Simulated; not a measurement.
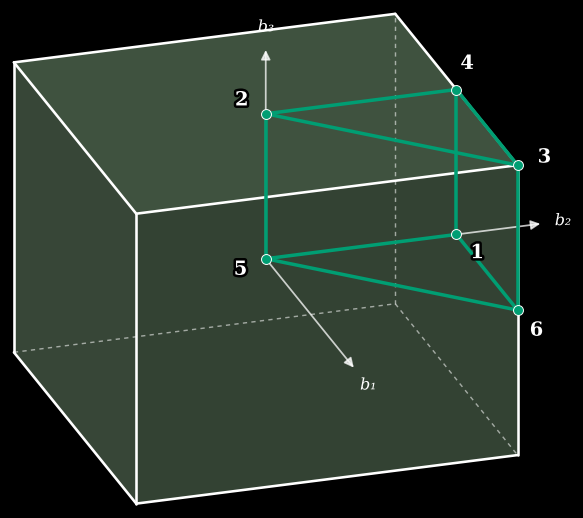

The first Brillouin zone of a primitive tetragonal lattice (tP; extended symbol tP1) is drawn with its special points numbered. Crystal: CuAu, the geometry relaxed with DFT PBE, scalar-relativistic, plane waves, PAW. Symmetry computed with spglib at a tolerance of 0.002 Å; standard conventional cell.

a = 2.871 Å, b = 2.871 Å, c = 3.640 Å, α = 90.00°, β = 90.00°, γ = 90.00°.

Labels and path follow the convention of Hinuma et al. (2017), as computed by seekpath; the arrows show the directions of the reciprocal primitive vectors b₁, b₂, b₃, in which coordinates are given.

> Which special point is each number?

| no. | label | coordinates |
| --- | --- | --- |
| 1 | X | (0, 1/2, 0) |
| 2 | Z | (0, 0, 1/2) |
| 3 | A | (1/2, 1/2, 1/2) |
| 4 | R | (0, 1/2, 1/2) |
| 5 | Γ | (0, 0, 0) |
| 6 | M | (1/2, 1/2, 0) |

The PBE cell relaxation behind this (2 atoms in its input) took 1.9 min of wall time on one thread (processor not recorded). The program was a development build.
